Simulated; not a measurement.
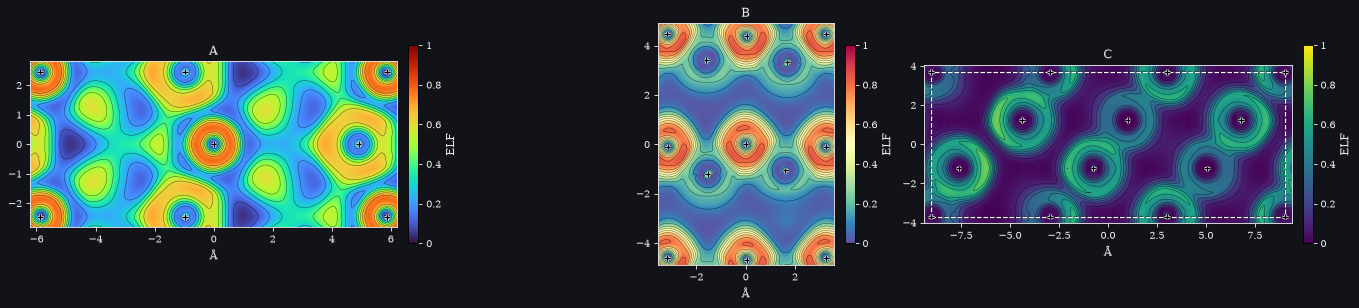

The ELF of 3 systems, each on a plane through atoms (crosses mark nuclei in the plane).

The calculation used DFT PBE, scalar-relativistic, plane waves, PAW.

System 1: Ge2Sb2Te5, the (110) plane of the conventional cell. Space group P-3m1; a cell that goes back to a database of computed crystals (as listed there, or changed since), not necessarily the ambient phase.

System 2: Ga8N9 (cell with a defect), the (011̄) plane of the calculation cell. Spin-polarised.

```
Ga N
1.0
     0.00000    4.54848   -4.54848
     4.54848    4.54848    0.00000
     4.54848    0.00000   -4.54848
Ga N
8 9
Cartesian
  6.6864 4.6002 -2.4558
  4.4697 2.2589 -2.3744
  6.5716 6.6914 -4.5652
  4.5701 4.5733 -4.5118
  4.4930 4.5258 -0.0912
  2.2308 2.2517 -0.0474
  4.6379 6.6903 -2.3785
  2.1895 4.5129 -2.3263
  1.1484 1.0693 -1.1764
  3.3474 3.3845 -1.2100
  1.0510 3.3978 -3.4706
  3.3592 5.6521 -3.4451
  3.3304 1.1181 -3.5196
  5.6371 3.3702 -3.4749
  3.9710 3.1514 -5.5162
  5.5383 5.6119 -5.7886
  2.6872 3.2495 -5.8996
```

System 3: NbAs, the (110) plane of the conventional cell. Space group I4₁md.

### Match each panel to its system.

Panel A is system 3, NbAs: the plane holds Nb and As. Nb–As (2.64 Å): the ELF is about 0.40 at the midpoint. Panel B is system 2, Ga8N9: the plane holds Ga and N. Ga–N (1.91 Å): the ELF peaks at about 0.85 in the valence shell of N, 0.6 Å from its nucleus, and is about 0.45 at the midpoint. Panel C is system 1, Ge2Sb2Te5: the plane holds Ge, Sb and Te. Ge–Te (2.84 Å): the ELF peaks at about 0.70 in the valence shell of Te, 1.3 Å from its nucleus, and is about 0.70 at the midpoint.

Wall times: PBE relaxation (17 atoms), 4.7 min on 4 threads; PBE cell relaxation (2 runs, 4 to 9 atoms), 69 s to 12 min each on 1 to 4 threads. They ran on various AMD EPYC, Arm Neoverse and Intel Xeon processors. Launch command of the longest: `dft run input.yaml --threads 1 --pin off --max-ram 2560MiB --backend cpu --events-out ev --progress --plain --runs-dir out`. Each time covers all that its run computed. The hosts were shared with other jobs. The program was a development build.
